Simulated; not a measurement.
System: antifluorite-type Li2Se, space group Fm-3m, 3 atoms in the primitive cell. The cell is scaled uniformly. Level of theory: LDA, all-electron LAPW, no spin polarisation, no spin-orbit coupling, 8×8×8 k mesh.

At 18.05 Å³/atom the lowest conduction levels at the points plotted lie 2.81 eV (X), 3.19 eV (Γ), 3.96 eV (K) and 4.96 eV (L) above the valence top at Γ.

> How does each level move from 16.96 Å³/atom to 19.13 Å³/atom?

X rises by 0.09 eV, Γ falls by 0.50 eV, K falls by 0.06 eV and L falls by 0.49 eV. Straight lines against ln V have slopes of +0.8 eV at X, −4.2 eV at Γ, −0.4 eV at K and −4.1 eV at L.

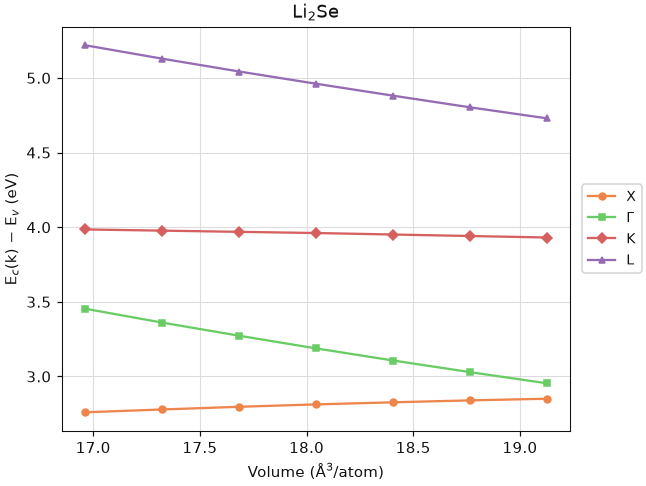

Lowest conduction level at each named k point, counted from the valence-band top at Γ.

```csv
volume,X (eV),Γ (eV),K (eV),L (eV),pressure (GPa)
16.96 Å³/atom,2.76,3.45,3.99,5.22,−0.6
17.32 Å³/atom,2.78,3.36,3.98,5.13,−1.3
17.68 Å³/atom,2.80,3.27,3.97,5.04,−2.0
18.05 Å³/atom,2.81,3.19,3.96,4.96,−2.6
18.41 Å³/atom,2.83,3.11,3.95,4.88,−3.1
18.77 Å³/atom,2.84,3.03,3.94,4.80,−3.6
19.13 Å³/atom,2.85,2.95,3.93,4.73,−4.0
```

Spin-orbit coupling is left out, which matters for Se. LDA, GGA and most meta-GGA functionals understate gaps.

Timing: 7 timed runs behind this (LDA single point; inputs of 3 atoms) needed 2 to 2.2 s of wall time each (median 2.1 s), on 2 threads of Arm Neoverse V1. Launch command: `dft run input.yaml --threads 2 --pin off --max-ram 8192MiB --backend cpu --events-out ev --progress --plain --runs-dir out`. The hosts were shared, so the times are rough. The program was a development build.
